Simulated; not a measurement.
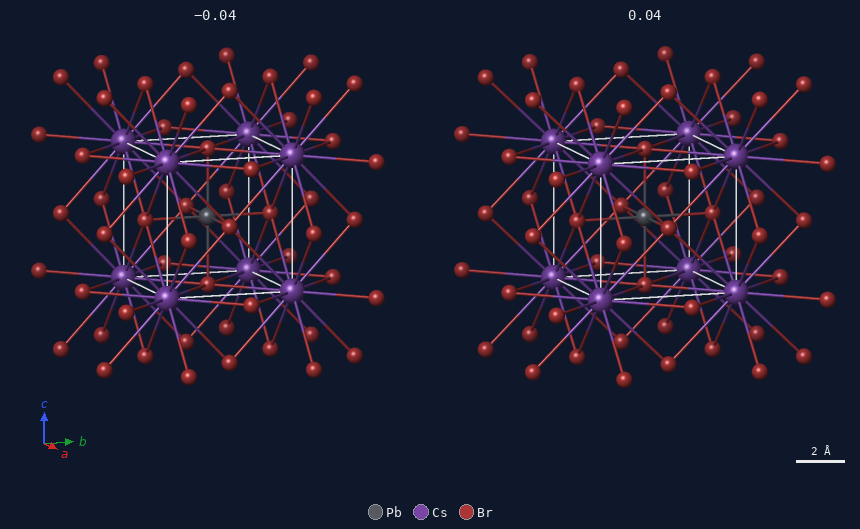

Crystalline CsPbBr₃ (set up in P4/mmm), held at several strains, with the atoms relaxed (per unit of the tabulated number the cell is strained by 1.0 along b, 1.0 along a). The picture shows the first and the last member. A ball-and-stick model of the cell of the calculation, seen slightly off an axis.

Computed with an electronic-structure code: PBEsol, built-in PAW. Set-up: plane-wave cutoff 420 eV; k-point mesh 4 × 4 × 4; occupations fermi-dirac; smearing width 0.05 eV; no spin polarisation; atoms relaxed in a fixed cell; force threshold 0.01 eV/Å.

| strain | energy (meV/atom) |
| --- | --- |
| −0.04 | 31.01 |
| −0.02 | 7.86 |
| −0.01 | 2.23 |
| 0 | 0.00 |
| 0.01 | ? |
| 0.02 | 4.28 |
| 0.04 | 18.12 |

One row is withheld. What does the calculation give there?

A parabola through three neighbouring rows (−0.01, 0, 0.02) gives, with Lagrange weights, (−0.3333)(2.23) + (1.0000)(0.00) + (0.3333)(4.28) = 0.68 meV/atom. The calculation gives 0.79 meV/atom. The estimate is 0.11 meV/atom too low. From the first member to the last: Br–Cs 3.985 → 4.317 Å, Br–Pb 2.818 → 3.052 Å, Br–Cs 4.069 → 4.235 Å.

The whole series:

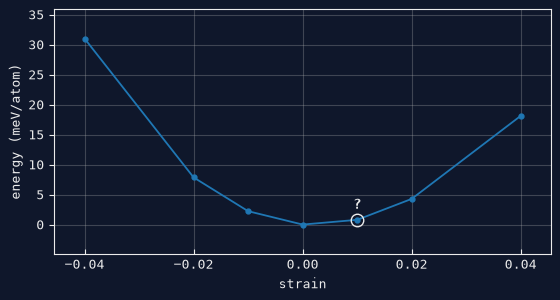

Whether another phase lies lower wasn't checked.

Timing: 7 timed runs behind this (PBEsol relaxation; inputs of 5 atoms) needed 3 to 5 s of wall time each (median 4.3 s), on 2 threads of Intel Xeon Platinum 8259CL (Skylake/Cascade Lake). Launch command: `dft run input.yaml --threads 2 --pin off --max-ram 5632MiB --backend cpu --events-out ev --progress --plain --runs-dir out`. The hosts were shared, and the program was a development build.
